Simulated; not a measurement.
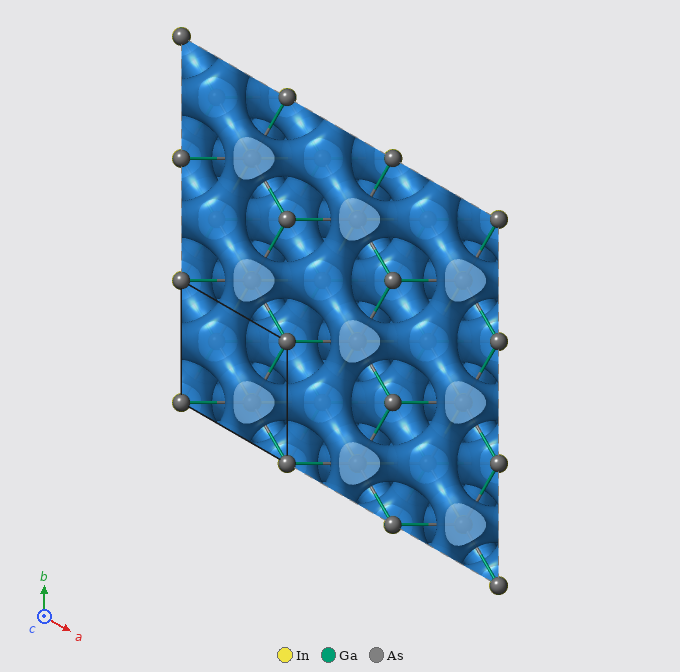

Crystal voids of InGaAs$_{2}$ (R3m, No. 160): the blue surface encloses the regions where the procrystal electron density, the sum of the densities of spherically averaged neutral Hartree-Fock atoms, is below 0.01 e/bohr³ (3×3×1 cells, view along the c axis). No self-consistent density enters. Pale faces close the region where the drawn box cuts it. From Rb on the atoms have core potentials, so only their outer electrons count. The usual level for crystal voids is 0.002 e/bohr³; this crystal has almost no region below it, so a higher level is used, which marks the interstitial space of lowest density.

The cell is taken from coordinates from a relaxation in a fixed cell with the program, DFT PBE, scalar-relativistic, plane waves, PAW.

```yaml
crystal:
  lattice:
    - [4.22883, 0.00000, 0.00000]
    - [-2.11442, 3.66227, 0.00000]
    - [0.00000, 0.00000, 20.70153]
  atoms:
    - { symbol: In, position: [0.33333, 0.66667, 0.04204] }
    - { symbol: Ga, position: [0.66667, 0.33333, 0.20838] }
    - { symbol: As, position: [0.66667, 0.33333, 0.32833] }
    - { symbol: As, position: [0.33333, 0.66667, 0.17125] }
    - { symbol: In, position: [0.00000, 0.00000, 0.37537] }
    - { symbol: Ga, position: [0.33333, 0.66667, 0.54172] }
    - { symbol: As, position: [0.33333, 0.66667, 0.66166] }
    - { symbol: As, position: [0.00000, 0.00000, 0.50458] }
    - { symbol: In, position: [0.66667, 0.33333, 0.70871] }
    - { symbol: Ga, position: [0.00000, 0.00000, 0.87505] }
    - { symbol: As, position: [0.00000, 0.00000, 0.99499] }
    - { symbol: As, position: [0.66667, 0.33333, 0.83792] }
```

### What share of the cell is void by this measure?

The voids take about 27 % of the cell (87 Å³ of 320.6 Å³) and are bounded by about 190 Å² of surface per cell.

### What shape does the empty space take in three dimensions?

Where they connect, they form a three-dimensional network.

### How low does the density fall, and where?

To about 0.0045 e/bohr³ near 0.00, 0.00, 0.75 (fractional), 2.6 Å from the nearest nucleus.

### At what density do the voids first join through the crystal?

At about 0.0057 e/bohr³, as a two-dimensional network in layers parallel to (001).

Run time: the PBE relaxation behind this (4 atoms in its input) took 4.1 min (wall time) on one thread of Arm Neoverse V1. Command: `dft run input.yaml --threads 1 --pin off --max-ram 2560MiB --backend cpu --events-out ev --progress --plain --runs-dir out`. The host was shared with other jobs. The program was a development build.
